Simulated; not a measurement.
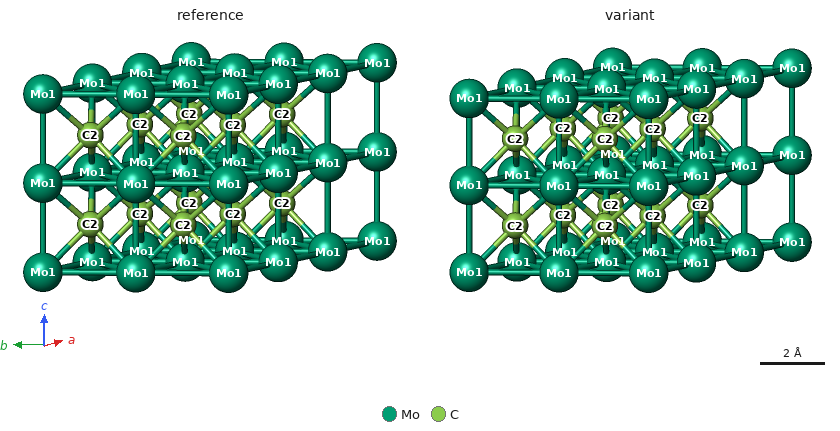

Left: solid MoC (set up in P-6m2). Right: the same structure after one change, at the same scale. The picture is a ball-and-stick view of the cell of the calculation, repeated 3 × 2 × 2 with one cell outlined, seen from a free direction.

All numbers below come from DFT PBE, scalar-relativistic, plane waves, PAW. (plane-wave cutoff 420 eV; k-point mesh 18 × 18 × 14; occupations gaussian; smearing width 0.1 eV; no spin polarisation)

### What distinguishes the right structure from the left one?

The volume is changed by −9.0 %. The cell's shape and the atoms are relaxed at that volume.

### How do the computed properties respond?

It costs 107 meV per atom. The pressure goes from 0.0 to 39.9 GPa. It is metallic before and after. Cell: a = b 2.916 → 2.818 Å (−3.4 %), c 2.824 → 2.753 Å (−2.5 %). Volume −9.0 %. The atoms keep their places relative to the cell (all moves are under 0.005 Å). Near-neighbour distances before and after: Mo–Mo 2.916 → 2.818 Å, Mo–Mo 2.824 → 2.753 Å, C–Mo 2.197 → 2.131 Å. The space group stays P-6m2 (No. 187).

Wall times with 2 atoms in the input: PBE cell relaxation, 55 s; PBE fixed-volume relaxation, 63 s. They ran on one thread (processor not recorded). Each time covers all that its run computed. The program was a development build.
